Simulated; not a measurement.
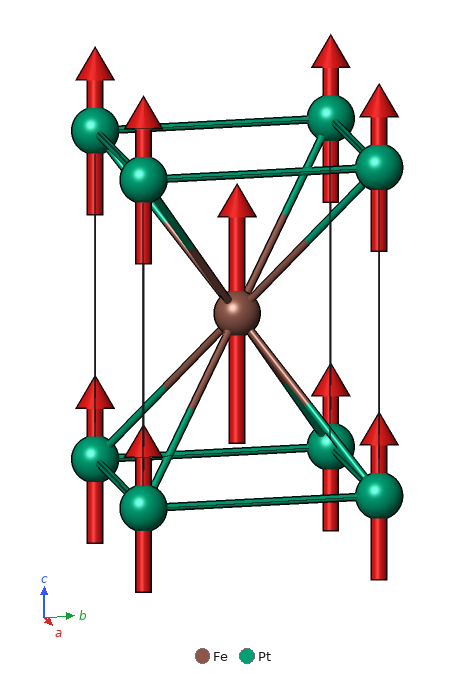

Drawn in the ball-and-stick manner and seen slightly off an axis. Lines trace the edges of the simulation cell. Arrows are the site magnetic moments above 0.25 μB; longer means larger, and red and blue are up and down (without spin-orbit coupling the axis itself is arbitrary).

This is the state reached for FePt. Theory: DFT PBE, scalar-relativistic, plane waves, PAW. Numerical settings: a basis cut at 420 eV, 22×22×16 k-points, Gaussian smearing of 0.15 eV, collinear spins.

> Characterise the magnetic order.

Ferromagnetic (within this cell). Site moments: 1 Fe +3.0 μB and 1 Pt +0.4 μB. The net spin moment of the whole cell is 3.3 μB.

It goes back to a structure as deposited in the Crystallography Open Database. The cell was then strained or its atoms displaced on purpose. It was run through an electronic-structure code as a DFT input.

Run time: a run of the PBE single point behind this (2 atoms in its input) took 69 s of wall time on one thread of Intel Xeon 6975P-C (Granite Rapids), with a peak memory of 1.3 GiB. The host was shared with other jobs. The program was a development build.
